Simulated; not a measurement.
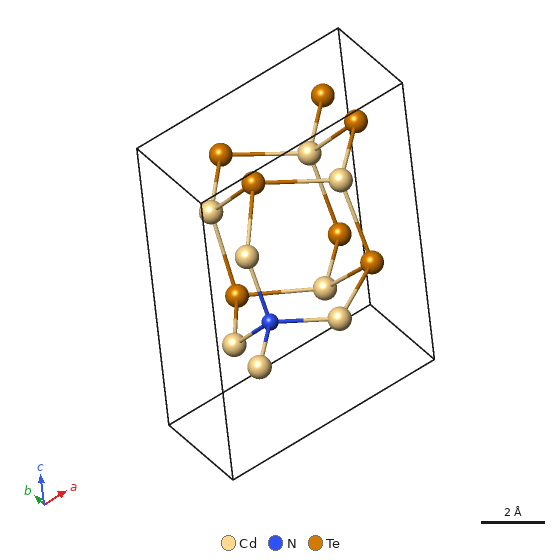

The crystal in a ball-and-stick representation, seen slightly off an axis. The lines enclose the supercell; boundary atoms appear with their images. The host is CdTe, in a cell of 16 sites, and the cell carries a charge of -1.

Question: How does this supercell depart from the perfect host?

Answer: Nitrogen on a tellurium site (a substitutional impurity). It is bonded to four Cd in a tetrahedral arrangement at about 2.3 Å.

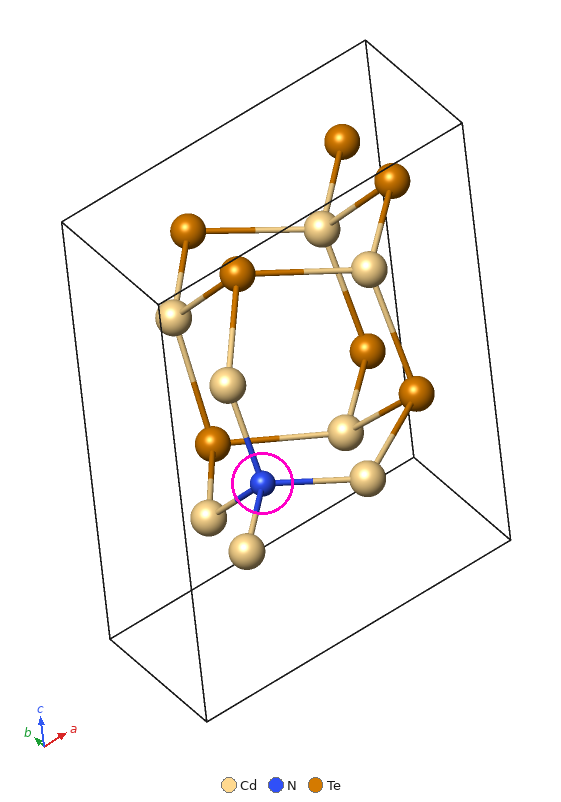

The same cell with a ring at the defect's site.

The atoms were relaxed in the host's cell with DFT PBE, scalar-relativistic, plane waves, PAW.

Cost: the PBE relaxation behind this (16 atoms in its input) took 6.9 min of wall time on 4 threads of Intel Xeon 6975P-C (Granite Rapids), with a peak memory of 2.6 GiB. The machine was shared, and the program was a development build.
